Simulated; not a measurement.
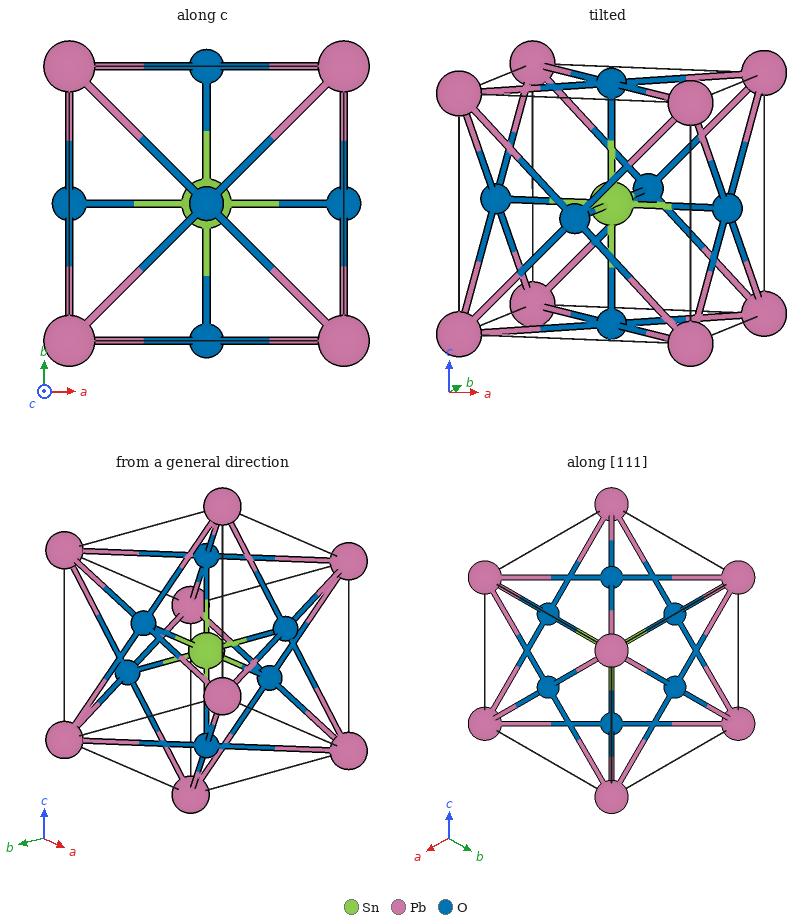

Structure drawing (ball-and-stick), viewed along the c axis, slightly off an axis, from a general direction and along [111]. The lines enclose the conventional unit cell; boundary atoms appear with their images.

Find the formula by counting the atoms in the cell.

Answer. SnPbO₃. The cell holds 1 Sn, 1 Pb, 3 O, counting shared atoms by their share.

Identify the Bravais lattice.

Answer. Primitive cubic.

Give the space group.

Answer. Pm-3m (No. 221), with Sn on 1b, Pb on 1a and O on 3c.

Give the prototype.

Answer. Cubic perovskite.

How many neighbours does Sn have, and of what kind?

Answer. Six O in an octahedral arrangement.

What extended units do the bonds make?

Answer. The bonds build a three-dimensional framework.

The cell started as a structure listed in the Materials Project. Earlier steps of the study may have refined or changed the cell and positions. A calculation with the program used it as input.

At this level of theory the cell isn't at rest (stretched, at -6 GPa), so its distances can differ from those at equilibrium, the more so the softer the solid.

The PBEsol single point behind this (5 atoms in its input) took 4.4 s of wall time on one thread (processor not recorded). Command: `dft run input.yaml --threads 1 --pin off --max-ram 1228MiB --backend cpu --events-out ev --progress --plain --runs-dir out`. The program was a development build.
